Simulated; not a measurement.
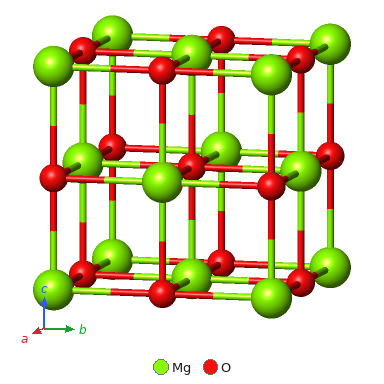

System: MgO, space group Fm-3m (No. 225). The picture shows the conventional cell.

The cell holds 2 atoms.

Computed with an electronic-structure code: volume and cell lengths of one structure relaxed by several density functionals; plane waves with PAW datasets, Γ-centred k mesh. All runs: no spin polarisation.

- occupations: Gaussian
- smearing width: 0.02 eV

The space group named is that of the starting cell.

Describe the result: the volume by functional. The cases: PBEsol; PBE; PBE+D3(BJ).

PBE+D3(BJ) gives 9.312 Å³/atom, PBEsol 9.355 Å³/atom and PBE 9.621 Å³/atom.

```
functional  volume (Å³/atom)  gap on the k mesh (eV)
    PBEsol             9.355                   4.619
       PBE             9.621                   4.461
PBE+D3(BJ)             9.312                   4.773
```

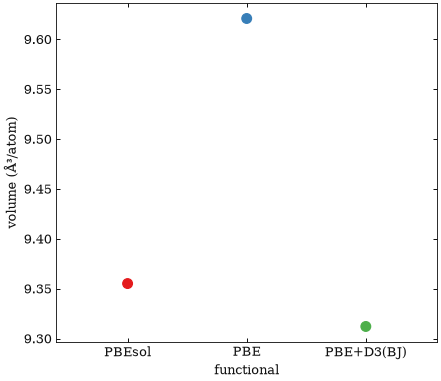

Cost: 3 of the runs behind this (inputs of 2 atoms) took 2 to 4.1 s of wall time each, on 1 to 4 threads of Intel Xeon 6975P-C (Granite Rapids) or Intel Xeon Platinum 8488C (Sapphire Rapids). The hosts were shared, so the times are rough. The program was a development build.
